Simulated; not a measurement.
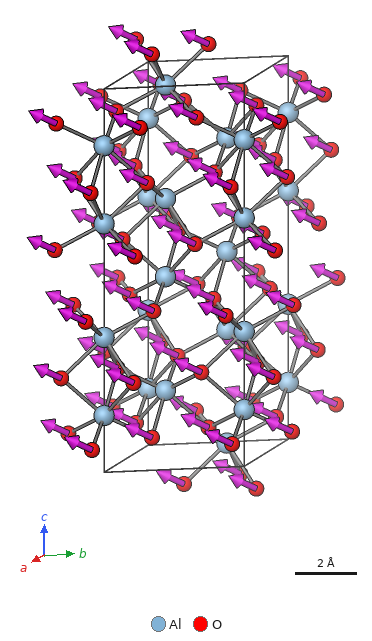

A crystal of Al2O3 (R-3c): the whole O sublattice is shifted rigidly, towards the nearest copy of atom 3 (Al) at 1.856 Å, all else fixed. The picture shows the reference cell. The purple arrows give the direction of positive displacement. A ball-and-stick model of the conventional cell (3 times the calculation's cell), repeated 1 × 1 × 1 with one cell outlined, seen slightly off an axis. Lengths and directions refer to the drawn axes.

Level of theory: DFT r2SCAN, scalar-relativistic, plane waves, PAW. (plane-wave cutoff 500 eV; k-point mesh 6 × 6 × 6; occupations gaussian; smearing width 0.05 eV; no spin polarisation). Energies (free energies at the smearing named) are counted from the relaxed crystal.

Input file:
```yaml
crystal:
  lattice:
    - [2.3795714516, 1.3738462181, 4.331635813]
    - [-2.3795714516, 1.3738462181, 4.331635813]
    - [0.0, -2.7476924363, 4.331635813]
  atoms:
    - { symbol: Al, position: [0.8519165699, 0.8519165699, 0.8519165699] }
    - { symbol: Al, position: [0.6480834301, 0.6480834301, 0.6480834301] }
    - { symbol: Al, position: [0.1480834301, 0.1480834301, 0.1480834301] }
    - { symbol: Al, position: [0.3519165699, 0.3519165699, 0.3519165699] }
    - { symbol: O, position: [0.0563854984, 0.4436145016, 0.75] }
    - { symbol: O, position: [0.75, 0.0563854984, 0.4436145016] }
    - { symbol: O, position: [0.4436145016, 0.75, 0.0563854984] }
    - { symbol: O, position: [0.9436145016, 0.5563854984, 0.25] }
    - { symbol: O, position: [0.25, 0.9436145016, 0.5563854984] }
    - { symbol: O, position: [0.5563854984, 0.25, 0.9436145016] }
basis:
  ecutwfc: 500
kpoints:
  mp_grid: { grid: [6, 6, 6] }
hamiltonian:
  xc: r2scan
scf:
  occupations: { method: gaussian, width: 0.05 }
output:
  forces: true
  stress: true
  eigenvalues: true
  write_density: true
  write_potential: true
  elf: true
  volumetric_format: npy
```

Run as
```bash
dft run input.yaml --threads 2 --pin off --max-ram 5120MiB --backend cpu --events-out ev --progress --plain --runs-dir out
```

Question: Give the energy at each point (the displacement: −0.5000, −0.3750, −0.2500, −0.1250, 0.0000, 0.0625, 0.1250, 0.1875, 0.2500, 0.3125, 0.3750, 0.4375, 0.5000 Å).

Answer:
```
displacement (Å)  ΔE (eV/cell)
         −0.5000          8.84
         −0.3750          4.22
         −0.2500          1.67
         −0.1250          0.39
          0.0000          0.00
          0.0625          0.10
          0.1250          0.39
          0.1875          0.90
          0.2500          1.67
          0.3125          2.75
          0.3750          4.22
          0.4375          6.20
          0.5000          8.84
```

Points that are alike by symmetry were computed once.

The lowest computed point lies at the displacement 0.00 Å (0.00 eV/cell). At the ends of the scan the energy is 8.84 eV/cell (−0.50 Å) and 8.84 eV/cell (0.50 Å). The curvature at zero is about 50 eV/Å² per cell. The well is symmetric. At the highest point the shortest interatomic distance is 1.36 Å, against 1.86 Å in the reference. The distortion takes the space group from R-3c to P1.

The computed profile (hollow markers are points alike by symmetry):

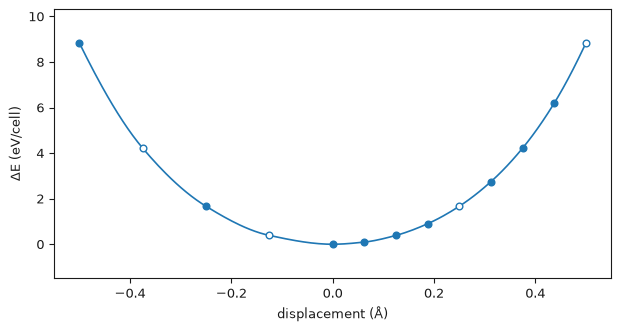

Run times: 9 of the runs behind this (r2SCAN single point; inputs of 10 atoms) took 3.2 to 15 s of wall time each (median 13 s), on 2 threads of AMD EPYC 9R45 (Zen 5). The hosts were shared with other jobs. The program was a development build.
